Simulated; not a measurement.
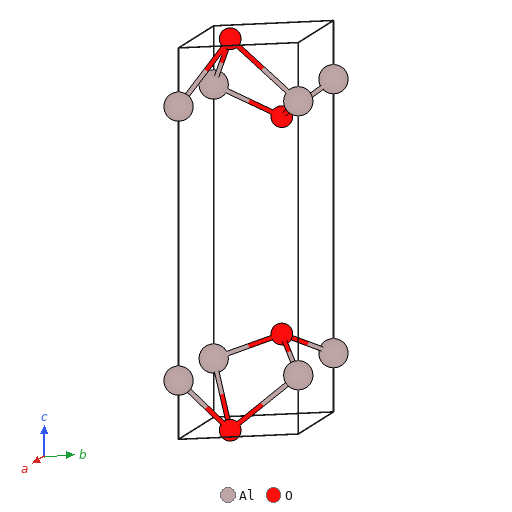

System: Al₂O₃, space group P-6m2 (No. 187). The picture shows the conventional cell.

Starting cell:
```
Al O
1.0
     2.88432    0.00000    0.00000
    -1.44216    2.49790    0.00000
     0.00000    0.00000    9.33675
Al O
2 3
Direct
  0.00000 0.00000 0.85001
  0.00000 0.00000 0.14999
  0.33333 0.66667 0.77768
  0.66667 0.33333 0.00000
  0.33333 0.66667 0.22232
```

Method: all-electron LAPW DFT, no spin polarisation; energies at scaled volumes of the given cell, shape and fractions fixed, counted from the fit's minimum, third-order Birch-Murnaghan fit. Level: PBEsol.

k mesh 11×11×3; occupations Fermi–Dirac; smearing width 0.05 eV; potentials all electron LAPW, scalar relativistic; program settings basis error eV/atom 0.001.

Describe the result: the energy and pressure against volume. The volume takes the values 12.65, 12.92, 13.18, 13.45, 13.72, 13.99, 14.26 Å³/atom.

A third-order Birch–Murnaghan fit gives V0 = 13.18 Å³/atom, B0 = 148 GPa and B′ = 4.0. The energy is 10.72 meV/atom at volume 12.65 Å³/atom and 35.68 meV/atom at 14.26 Å³/atom; the lowest computed point is at volume 13.18 Å³/atom (0.00 meV/atom), in a single well. The pressure falls from 6.64 GPa at volume 12.65 Å³/atom to −9.91 GPa at 14.26 Å³/atom, and changes sign near 13.18 Å³/atom.

```csv
volume (Å³/atom),energy (meV/atom),pressure (GPa)
12.65,10.72,6.64
12.92,2.56,3.14
13.18,0.00,-0.03
13.45,2.50,-2.89
13.72,9.57,-5.48
13.99,20.76,-7.81
14.26,35.68,-9.91
```

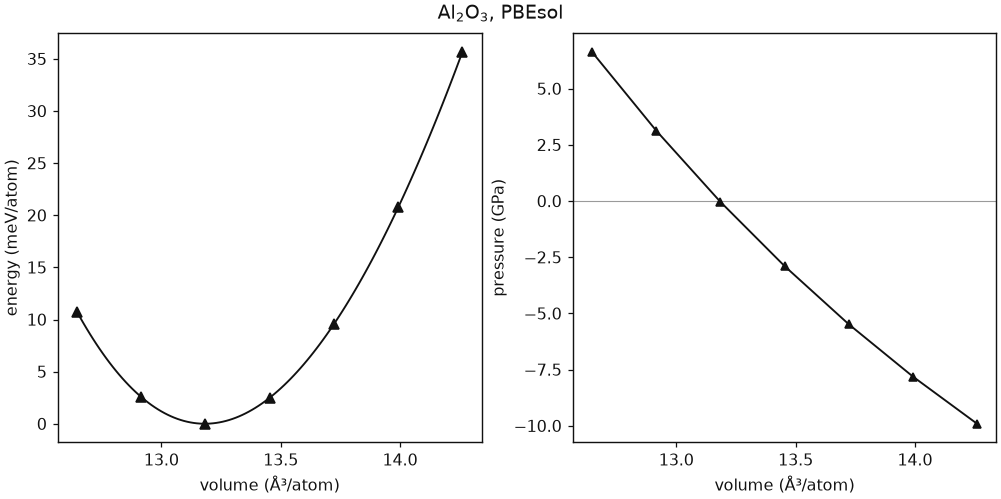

Keep in mind: the atomic fractions, and in a volume scan the shape, are frozen while scaling, which makes layered, chain and framework solids too stiff.

Cost: the PBEsol equation of state behind this (5 atoms in its input) took 81 s of wall time on 4 threads of Intel Xeon Platinum 8375C (Ice Lake). The host was shared with other jobs. The program was a development build.
